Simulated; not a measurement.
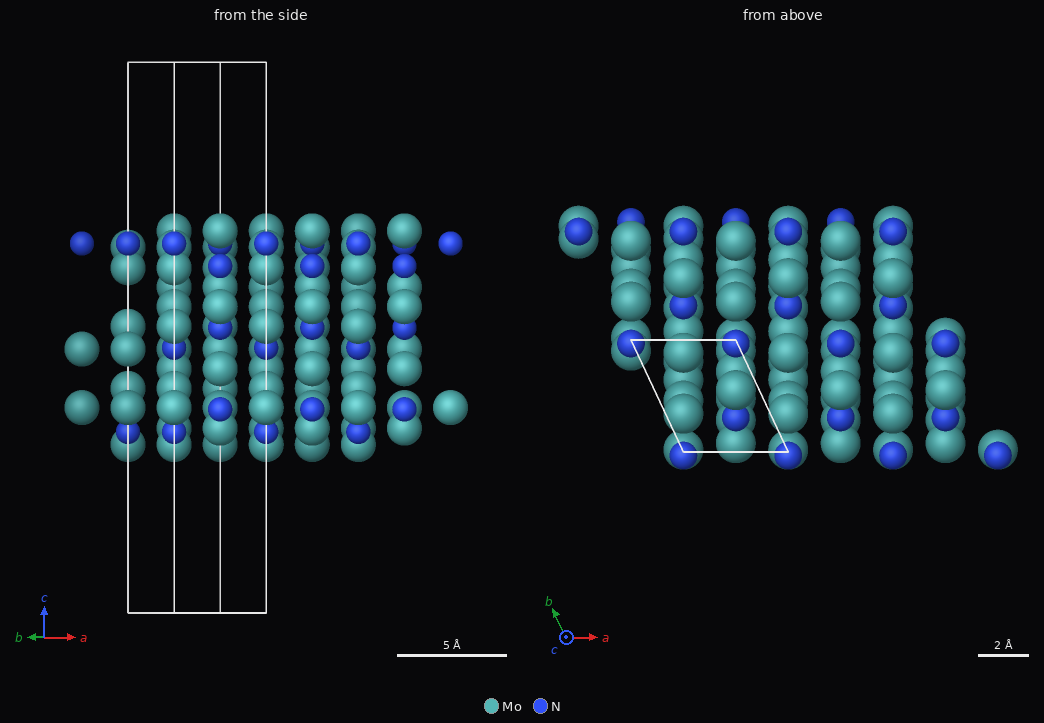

A spheres-only picture of a periodic slab, seen from the side and from above. The surface normal points up in side views; the box is the simulation cell. 3×2 cells are drawn in the plane, with atoms at the edges repeated.

The cell holds 12 Mo, 6 N. The slab was cut from bulk Mo2N (I4_1/amd).

### What do the upper and lower surfaces expose?

The top face ends in Mo, the bottom face in Mo. The two faces are alike.

### Give the thickness from the bottom atom to the top atom.

About 10 Å from the lowest to the highest atom, with about 16 Å of vacuum to the next image.

### Give the Miller indices of the face.

(1 0 1).

Setup: DFT PBE, scalar-relativistic, plane waves, PAW; an energy cutoff of 420 eV, a 9×8×1 k-point grid, Gaussian smearing of 0.1 eV, no spin polarisation.

### How much energy takes an electron from the Fermi level to the vacuum on each side?

3.89 eV on both faces.

The model was built from a structure based on an entry of the Crystallography Open Database, from which, or from its relaxed cell, a slab was cut. The atoms were relaxed in a fixed cell with DFT PBE, scalar-relativistic, plane waves, PAW.

Time and hardware: the PBE relaxation behind this (18 atoms in its input) needed 30 min (wall time) on 2 threads of Arm Neoverse V1, with a peak memory of 1.9 GiB. Command: `dft run input.yaml --threads 2 --pin off --max-ram 5120MiB --backend cpu --events-out ev --progress --plain --runs-dir out`. The host was shared, and the program was a development build.
